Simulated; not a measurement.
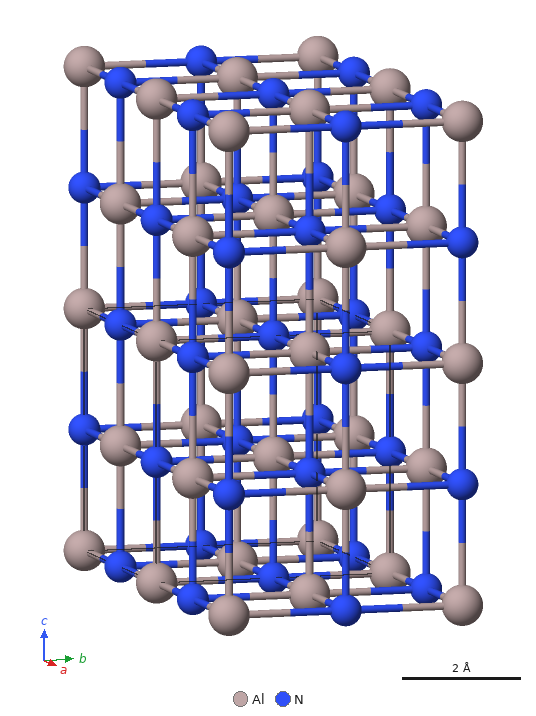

View slightly off an axis, drawn as a ball-and-stick model. The picture spans 2×1×2 cells, one conventional unit cell being drawn with solid lines.

AlN, space group Fm-3m (No. 225), a = 4.18 Å, b = 4.18 Å, c = 4.18 Å, α = 90.00°, β = 90.00°, γ = 90.00°.

Method: DFT PBE, scalar-relativistic, plane waves, PAW; wavefunction cutoff 420 eV, k-points about 0.26 Å⁻¹ apart, Gaussian smearing of 0.02 eV, no spin polarisation.

What is the band gap, if any?

Answer. An insulator at this level, with a gap of 3.73 eV on the k-mesh (the true edges may lie between mesh points, so the gap can be somewhat smaller).

What is the computed pressure?

Answer. The computed pressure is -16.5 GPa (stretched: it would shrink).

It goes back to a structure listed in the Materials Project, with elements exchanged, so it need not be a known form of the compound. The cell was then strained or its atoms displaced on purpose. The program was used for an electronic-structure calculation on it.

At this level of theory the cell isn't at rest (stretched, at -16 GPa), so its distances can differ from those at equilibrium, the more so the softer the solid.

The PBE single point behind this (2 atoms in its input) took 1.7 s of wall time on one thread (processor not recorded). The command was `dft run input.yaml --threads 1 --pin off --max-ram 1331MiB --backend cpu --events-out ev --progress --plain --runs-dir out`. The program was a development build.
